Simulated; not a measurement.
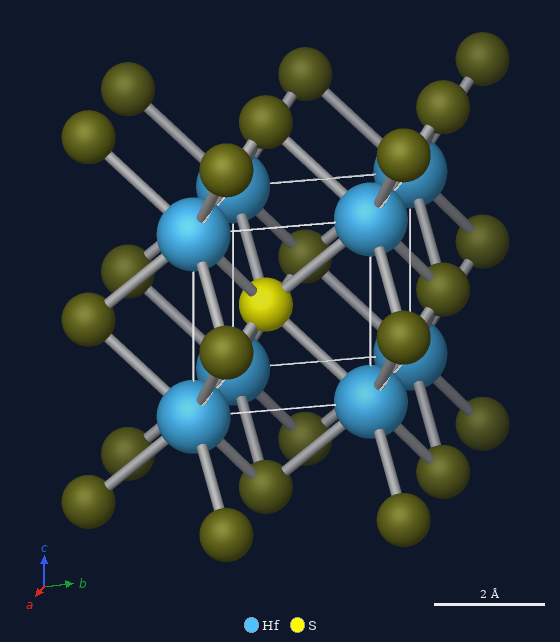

This ball-and-stick model is shown slightly off an axis. The parallelepiped is the conventional unit cell. Bonds that leave the box are completed with the atoms at their other ends, in fainter colours.

HfS, tungsten carbide (WC) type, space group P-6m2 (No. 187), a = 3.399 Å, b = 3.399 Å, c = 3.451 Å, α = 90.00°, β = 90.00°, γ = 120.00°. The cell started as a structure listed in the Materials Project. Earlier steps of the study may have refined or changed the cell and positions. It was run through an electronic-structure code as a DFT input.

This one geometry was computed with an electronic-structure code (DFT, plane waves, PAW) at four levels of theory: PBE, PBE with spin-orbit coupling, r2SCAN and LDA.

**Which level gives the highest pressure at this volume, and what does that say about its equilibrium volume?**

Highest: PBE (0.0 GPa) and PBE with spin-orbit coupling (-0.3 GPa), which points to the largest equilibrium volume. Lowest, with the smallest volume: LDA (-9.1 GPa). Levels within 0.5 GPa of each other can't be told apart.

**How does the band gap change with the level of theory?**

All levels give a metal.

**Collect the results in a table.**

| level | cutoff (eV) | k-mesh of the run's cell | gap (eV) | pressure (GPa) |
| --- | --- | --- | --- | --- |
| PBE | 420 | 12×12×12 | metal | 0.0 |
| PBE with spin-orbit coupling | 420 | 12×12×12 | metal | -0.3 |
| r2SCAN | 500 | 12×12×12 | metal | -1.3 |
| LDA | 420 | 12×12×12 | metal | -9.1 |

Gaps are taken on the k-mesh, the band path or extra points of each run.

Wall-clock times with 2 atoms in the input: LDA single point, 21 s; PBE single point, 21 s; PBE single point with spin-orbit coupling, 23 s; r2SCAN single point, 33 s. They ran on one thread of Intel Xeon 6975P-C (Granite Rapids). Launch command: `dft run input.yaml --threads 1 --pin off --max-ram 2560MiB --backend cpu --events-out ev --progress --plain --runs-dir out`. Each time covers all that its run computed. The hosts were shared with other jobs. The program was a development build.
